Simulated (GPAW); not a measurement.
System: Pd₂Al₃, space group P-3m1, 5 atoms in the cell.

Space group P-3m1 (No. 164). a = 4.212 Å, b = 4.212 Å, c = 5.172 Å, α = 90.00°, β = 90.00°, γ = 120.00°
```
atom  site  symmetry       x       y       z
  Pd    2d       3m.  0.6667  0.3333  0.8431
  Al    2d       3m.  0.6667  0.3333  0.3551
  Al    1a      -3m.  0.0000  0.0000  0.0000
```

Computed with GPAW: LDA, the program's PAW data sets (release 1.2.1) made for this functional, no spin polarisation, no spin-orbit coupling, 6×6×4 k mesh, 600 eV cutoff, Fermi-Dirac smearing of 0.05 eV.

What will the band structure look like? The path is Γ–M–K–Γ–A–L–H–A|L–M|K–H.

A metal: 4 bands cross the Fermi level along this path. Bands cross the Fermi level on Γ–M, K–Γ, Γ–A, A–L, L–H, H–A and K–H, and not on M–K and L–M. At L the nearest levels lie 0.41 eV below and 1.45 eV above the Fermi level.

The k mesh is thin for a metal, so its Fermi level is uncertain. The cell is at −4 GPa in this functional. The cell comes from a database of computed structures, and whether it is the stable form of this composition wasn't checked. Bands are joined in order of energy, so crossings between the computed points show as kinks or gaps.

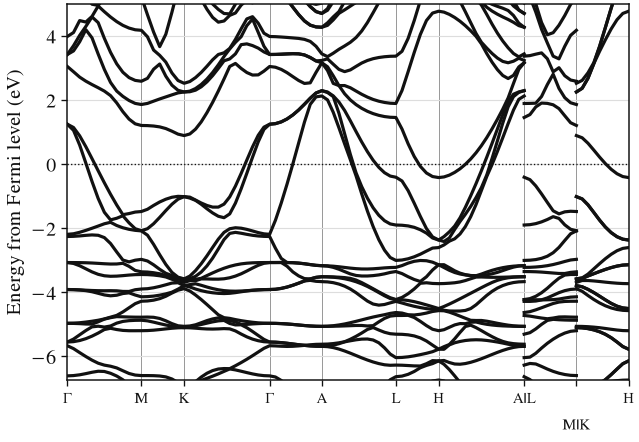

Band structure. Energies are counted from the Fermi level.

Cost: the LDA band structure behind this (5 atoms in its input) took 4.4 min on one thread of Arm Neoverse V1. The host was shared, so the time is rough.
